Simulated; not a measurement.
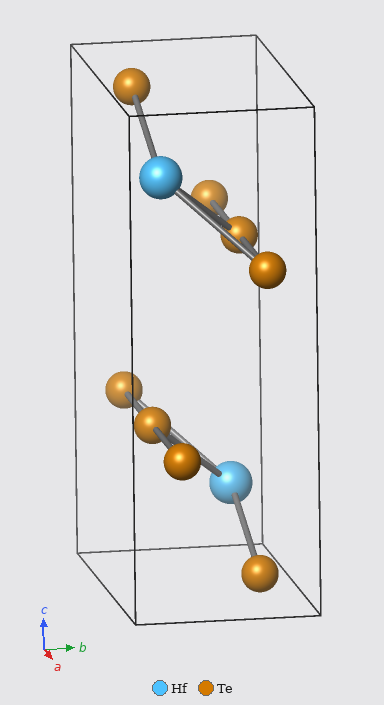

The figure gives a ball-and-stick picture of the atoms, viewed slightly off an axis. One conventional unit cell is framed, with atoms on its boundary repeated.

Work out the formula from the picture.

Answer. HfTe3. The cell holds 2 Hf, 6 Te, counting shared atoms by their share.

Give the crystal system and centring.

Answer. Primitive monoclinic.

What space-group symmetry does the structure have?

Answer. P2_1/m (No. 11), with Hf on 2e, Te on 2e, Te on 2e and Te on 2e.

Describe the connectivity.

Answer. The contacts within bonding distance build HfTe3 layers parallel to (001).

Its origin is a structure listed in the Materials Project. The geometry comes from a coarse first relaxation with DFT PBE, scalar-relativistic, plane waves, PAW.

Time and hardware: a run of the PBE cell relaxation behind this (8 atoms in its input) took 4 min of wall time on one thread of Arm Neoverse V1, with a peak memory of 0.65 GiB. The host was shared with other jobs. The program was a development build.
